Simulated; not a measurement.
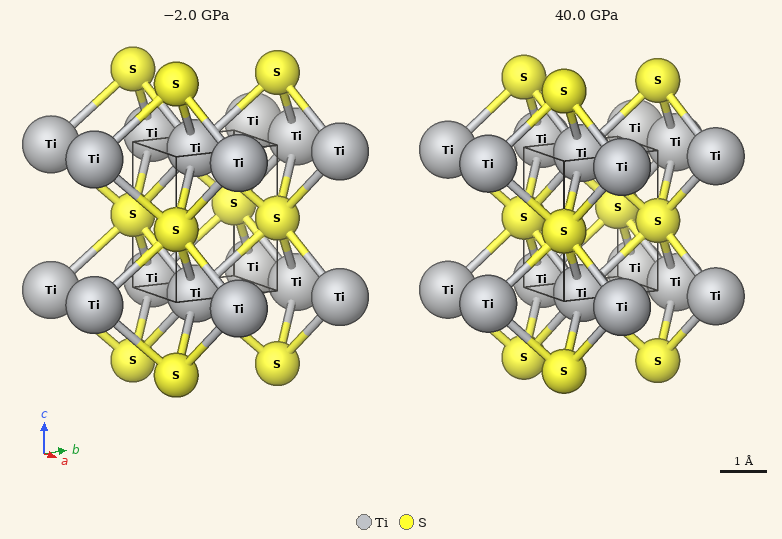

Solid TiS (set up in P-6m2), relaxed (cell and atoms) at several target pressures. The picture shows the first and the last member. The picture is a ball-and-stick view of the cell of the calculation, seen slightly off an axis.

Computed with an electronic-structure code: DFT PBEsol, scalar-relativistic, plane waves, PAW. Settings: plane-wave cutoff 420 eV; k-point mesh 15 × 15 × 14 at −2.0 to 20.0, 18 × 18 × 14 at 40.0 GPa; occupations gaussian; smearing width 0.1 eV; no spin polarisation; cell and atoms relaxed; force threshold 0.008 eV/Å.

```json
{"pressure (GPa)": "−2.0", "volume (Å³/atom)": "14.493", "a (Å)": "3.237", "c (Å)": "3.195"}
{"pressure (GPa)": "0.0", "volume (Å³/atom)": "14.306", "a (Å)": "3.221", "c (Å)": "3.185"}
{"pressure (GPa)": "2.0", "volume (Å³/atom)": "14.130", "a (Å)": "3.205", "c (Å)": "3.176"}
{"pressure (GPa)": "5.0", "volume (Å³/atom)": "13.879", "a (Å)": "3.182", "c (Å)": "3.165"}
{"pressure (GPa)": "10.0", "volume (Å³/atom)": "?", "a (Å)": "?", "c (Å)": "?"}
{"pressure (GPa)": "20.0", "volume (Å³/atom)": "12.894", "a (Å)": "3.090", "c (Å)": "3.119"}
{"pressure (GPa)": "40.0", "volume (Å³/atom)": "11.973", "a (Å)": "2.999", "c (Å)": "3.075"}
```

**Fill in the missing row.**

Murnaghan's form V = V₀(1 + B′P/B₀)^(−1/B′), with V₀ = 14.306 Å³ from the row at zero pressure, fits the other rows with B₀ = 157 GPa and B′ = 3.84 (largest miss 0.004 Å³). At 10.0 GPa it gives 14.306 × (1 + 3.84 × 10.0/157)^(−1/3.84) = 13.514 Å³ per atom. The calculation gives 13.512 Å³/atom (a = 3.148 Å, c = 3.148 Å). The estimate is 0.002 Å³/atom too high. From the first member to the last: Ti–Ti 3.237 → 2.999 Å, S–Ti 2.458 → 2.315 Å, Ti–Ti 3.195 → 3.075 Å.

The whole series:

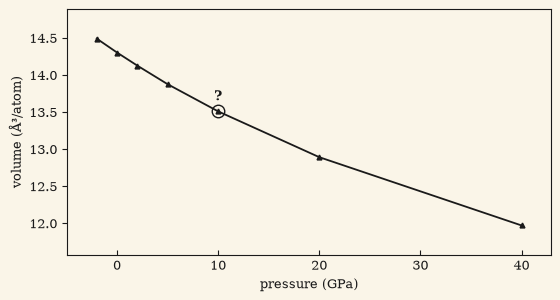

Cost: 7 of the runs behind this (inputs of 2 atoms) took 31 to 49 s of wall time each (median 32 s), on one thread (processor not recorded). For example: PBEsol cell relaxation, 37 s. The program was a development build.
